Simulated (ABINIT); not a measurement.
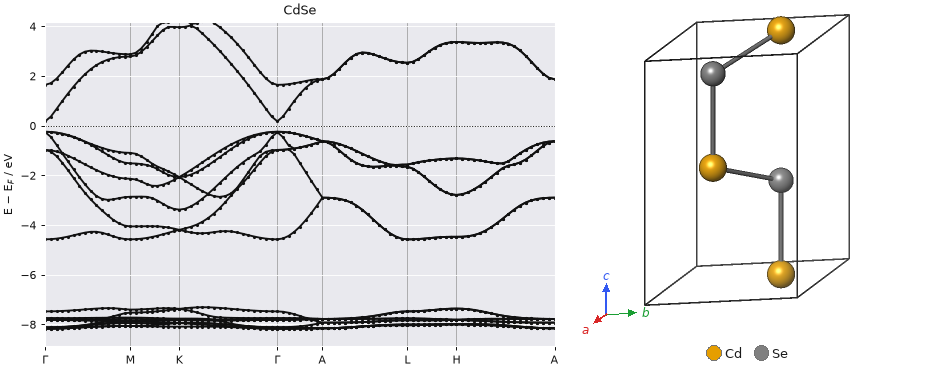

Band structure, beside the structure. Energies are counted from the Fermi level. The path runs straight from each named point to the next.

System: wurtzite CdSe, space group P6_3mc (No. 186), 4 atoms in the cell.

```cif
data_structure
_symmetry_space_group_name_H-M 'P 1'
_symmetry_Int_Tables_number 1
_cell_length_a 4.3000
_cell_length_b 4.3000
_cell_length_c 7.0200
_cell_angle_alpha 90.000
_cell_angle_beta 90.000
_cell_angle_gamma 120.000
_cell_volume 112.41
loop_
_atom_site_label
_atom_site_type_symbol
_atom_site_fract_x
_atom_site_fract_y
_atom_site_fract_z
_atom_site_occupancy
Cd1 Cd 0.66667 0.33333 0.50000 1
Cd2 Cd 0.33333 0.66667 0.00000 1
Se1 Se 0.66667 0.33333 0.88500 1
Se2 Se 0.33333 0.66667 0.38500 1
```

Level of theory: LDA, JTH PAW LDA v2.0, no spin polarisation, no spin-orbit coupling, 7×7×4 k mesh, 463 eV cutoff, Fermi-Dirac smearing of 0.05 eV; code ABINIT.

> Read off the fundamental gap and say whether it is direct.

The material is gapped. The gap along this path is 0.42 eV and direct: both edges lie at Γ.

Spin-orbit coupling is left out, which matters for Se. LDA, GGA and most meta-GGA functionals understate gaps.

Time and hardware: the LDA-VWN band structure behind this (4 atoms in its input) took 6.7 min on one thread of Arm Neoverse V1. The command was `abinit run.abi > log 2>&1`. The host was shared with other jobs.
